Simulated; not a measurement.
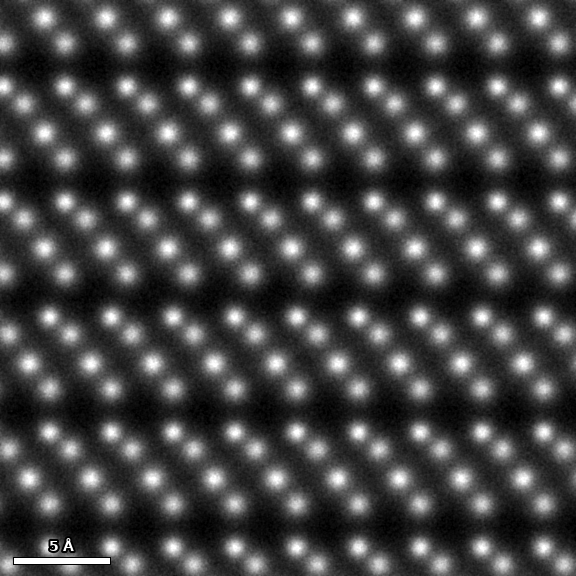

Integrated-DPC-like image of ScCuS₂ (P3m1, No. 156) along [100]. Simulated as the projected potential of neutral atoms (B = 0.5 Å²) blurred by a 0.53 Å probe, the thin-sample limit of integrated differential phase contrast. The display is stretched by a gamma of 0.8; percentages refer to the linear signal. Shot noise was added.

One planar defect was built into the perfect crystal by geometry alone, without relaxation. Host structure: the end point of a relaxation with the program, DFT, PAW plane waves, r2scan+U.

Where does the periodic pattern break, and how?

Answer. A planar fault (a stacking fault or antiphase boundary) runs horizontally about 16 Å below the top edge. The part above it is shifted along the boundary by 1/4 of the 3.24 Å repeat of the rows (0.8 Å to the right, the same as 2.4 Å to the left); both parts keep the same orientation.

Timing: the run behind this (8 atoms in its input) took 3.1 min of wall time on 2 threads (processor not recorded). Launch command: `dft run input.yaml --threads 2 --pin off --max-ram 3584MiB --backend cpu --events-out ev --progress --plain --runs-dir out`. The program was a development build.
